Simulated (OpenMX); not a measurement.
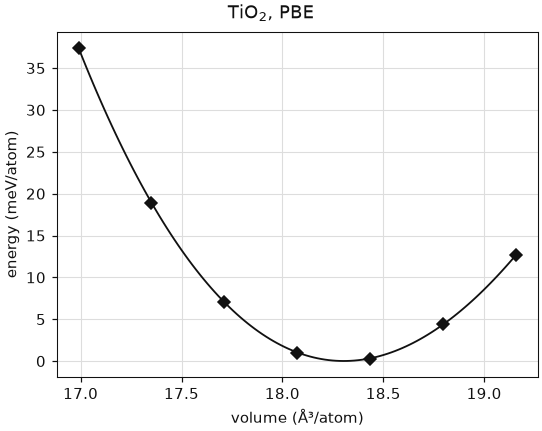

The plot gives the computed energy against volume for TiO₂, space group R-3m (No. 166).

Cell as given: a = 7.192 Å, b = 7.192 Å, c = 7.192 Å, α = 24.03°, β = 24.03°, γ = 24.03°; 3 atoms.

Computed with OpenMX 3.8.5: DFT in numerical atomic orbitals with pseudopotentials, no spin polarisation; energies at scaled volumes of the given cell, shape and fractions fixed, counted from the fit's minimum, third-order Birch-Murnaghan fit. Level: PBE.

k mesh 11×11×11; occupations Fermi–Dirac; smearing width 0.05 eV; potentials OpenMX 2013 PBE set; program settings basis standard, basis files Ti Ti7.0-s3p2d2, basis files O O6.0-s2p2d1, grid cutoff 5442.28 eV, grid points 30-30-30.

Give the values behind the plot as a table.

| volume (Å³/atom) | energy (meV/atom) |
| --- | --- |
| 16.99 | 37.45 |
| 17.35 | 18.94 |
| 17.71 | 7.05 |
| 18.07 | 1.02 |
| 18.44 | 0.29 |
| 18.80 | 4.40 |
| 19.16 | 12.67 |

Limits of the calculation: the atomic fractions, and in a volume scan the shape, are frozen while scaling, which makes layered, chain and framework solids too stiff.

Time and hardware: 7 of the runs behind this (PBE single point; inputs of 3 atoms) took 77 to 82 s of wall time each (median 79 s), on one thread of Arm Neoverse V2. Launch command: `openmx TiO2.dat -nt 1 > TiO2.std`. The hosts were shared with other jobs, which can slow a run.
